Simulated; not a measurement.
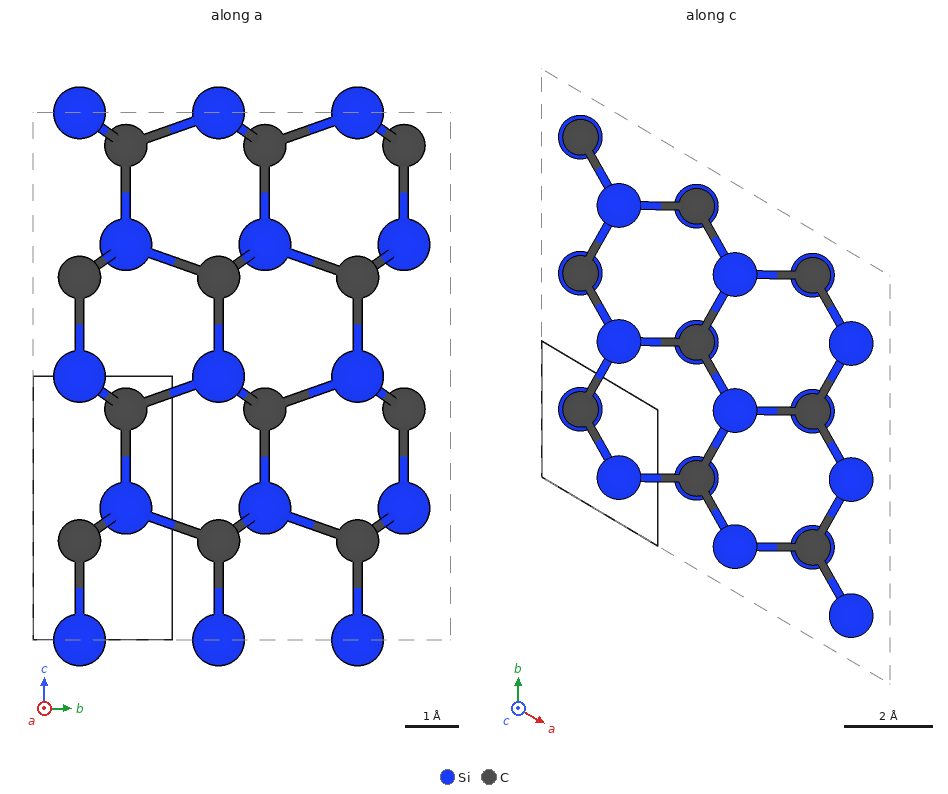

An orthographic ball-and-stick view of the structure, along the a axis and along the c axis. The structure is repeated 3×3×2 times; solid lines mark one simulation cell.

The run was set up as follows:
```yaml
crystal:
  lattice:
    - [3.0753564236, -0.0262942974, 0.0]
    - [-1.5604497413, 2.6764839372, 0.0]
    - [0.0, 0.0, 5.0481087552]
  atoms:
    - { symbol: Si, position: [0.3335523316, 0.6666671143, 0.4995967989] }
    - { symbol: Si, position: [0.6664476684, 0.3333328857, 0.9995967989] }
    - { symbol: C, position: [0.3357580959, 0.6667315685, 0.8754032011] }
    - { symbol: C, position: [0.6642419041, 0.3332684315, 0.3754032011] }
kpoints:
  mp_grid: { grid: [6, 6, 4] }
  band_path:
    path:
      - [0.0, 0.0, 0.0]
      - [0.5, 0.0, 0.0]
      - [0.3333333333, 0.3333333333, 0.0]
      - [0.0, 0.0, 0.5]
      - [0.5, 0.0, 0.5]
      - [0.3333333333, 0.3333333333, 0.5]
      - [0.333333, 0.330729, 0.0]
    npoints: 1
hamiltonian:
  xc: hse06
scf:
  occupations: { method: fixed }
  n_extra_bands: 5
output:
  forces: true
  stress: true
  eigenvalues: true
```
Run as:
```sh
dft run input.yaml --threads 4 --pin off --max-ram 5529MiB --backend cpu --events-out ev --progress --plain --runs-dir out
```

The numbers come from DFT, HSE06, plane waves, PAW, using a cutoff energy of 420 eV, Brillouin-zone sampling on a 6×6×4 mesh, no spin polarisation.

### Predict the gap.

An insulator at this level, with a gap of 3.09 eV, indirect; the smallest direct gap is 4.99 eV.

### State the hydrostatic pressure.

The computed pressure is -1.2 GPa (stretched: it would shrink). The stress isn't hydrostatic: its largest component is 3.6 GPa in size.

Origin of the cell: a structure listed in the Materials Project. The cell was then strained or its atoms displaced on purpose. It went into a calculation with the program.

Cost: the HSE06 single point behind this (4 atoms in its input) took 34 s of wall time on 4 threads of Arm Neoverse V1, with a peak memory of 1.2 GiB. The host was shared, and the program was a development build.
